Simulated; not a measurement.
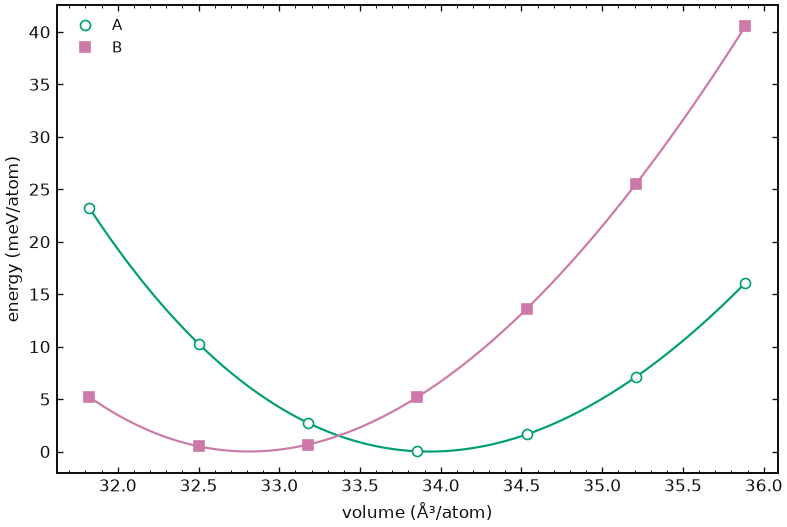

The figure compares two calculations of the energy against volume, each curve from its own zero. The first is for BiTe, space group Fm-3m (No. 225).

The cell holds 2 atoms.

How it was computed, with an electronic-structure code: plane-wave DFT, no spin polarisation; energies at scaled volumes of the given cell, shape and fractions fixed, counted from the fit's minimum, third-order Birch-Murnaghan fit. Level: r2SCAN.

- k mesh: 7×7×7
- occupations: Fermi–Dirac
- smearing width: 0.05 eV
- potentials: built-in PAW
- wave cutoff: 500 eV
- density cutoff: 2000 eV

In the second, the level changes from r2SCAN to PBEsol. The second calculation uses wave cutoff 420.0 eV.

Which of A and B is the second calculation, and what did the change do?

B. The equilibrium volume falls from 33.93 to 32.81 Å³/atom (−3.3 %) and the bulk modulus rises from 50.6 to 53.0 GPa (+4.7 %).

For both, limits of the calculation: spin-orbit coupling left out, heavy elements.

V0 and the bulk modulus come from third-order Birch–Murnaghan fits.

Run times: 16 timed runs behind this (inputs of 2 atoms) took 1.3 to 14 s of wall time each (median 1.7 s), on 2 threads of Arm Neoverse N1 or Intel Xeon 6975P-C (Granite Rapids). The hosts were shared, so the times are rough. The program was a development build.
